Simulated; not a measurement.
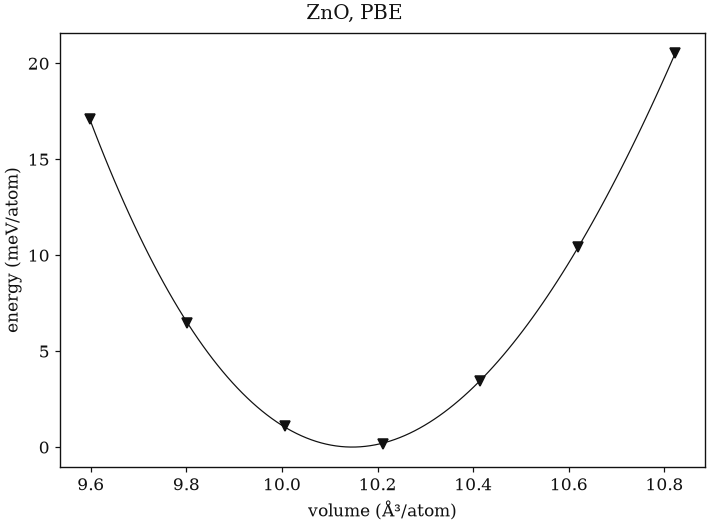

The plot gives the computed energy against volume for ZnO, space group Fm-3m (No. 225).

Cell as given: a = 3.068 Å, b = 3.068 Å, c = 3.068 Å, α = 60.00°, β = 60.00°, γ = 60.00°; 2 atoms.

Computed with an electronic-structure code: plane-wave DFT, no spin polarisation; energies at scaled volumes of the given cell, shape and fractions fixed, counted from the fit's minimum, third-order Birch-Murnaghan fit. Level: PBE.

k mesh 11×11×11; occupations Fermi–Dirac; smearing width 0.05 eV; potentials built-in PAW; wave cutoff 420 eV; density cutoff 1680 eV.

This calculation gives: equilibrium volume 10.15 Å³/atom and bulk modulus 166 GPa.

Now Zn is replaced by Zr on all its sites, which gives ZrO in the same structure. The second calculation uses k mesh 10×10×10. What happens?

The equilibrium volume rises from 10.15 to 12.14 Å³/atom (+20 %) and the bulk modulus rises from 166 to 198 GPa (+19 %).

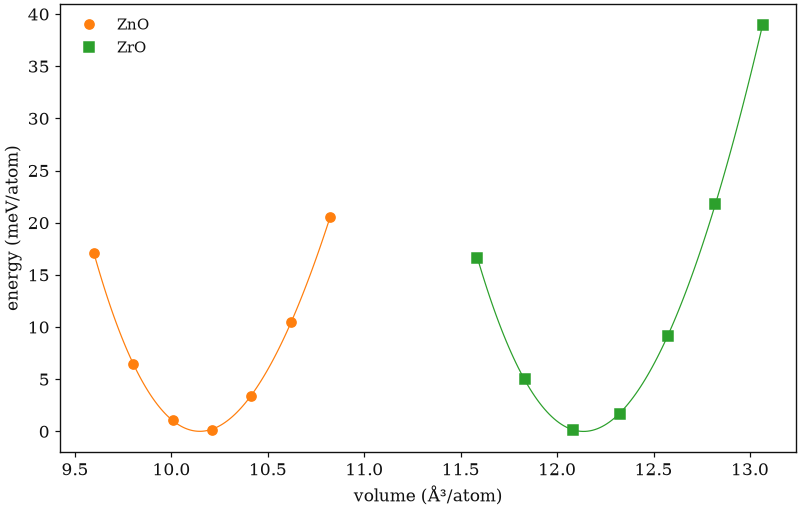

The two results together.

V0 and the bulk modulus come from third-order Birch–Murnaghan fits.

Time and hardware: of two timed runs behind this (PBE equation of state; inputs of 2 atoms), the shorter took 6 s of wall time and the longer 8.6 s, on one thread of Intel Xeon 6975P-C (Granite Rapids) or Intel Xeon Platinum 8259CL (Skylake/Cascade Lake). The hosts were shared, so the times are rough. The program was a development build.
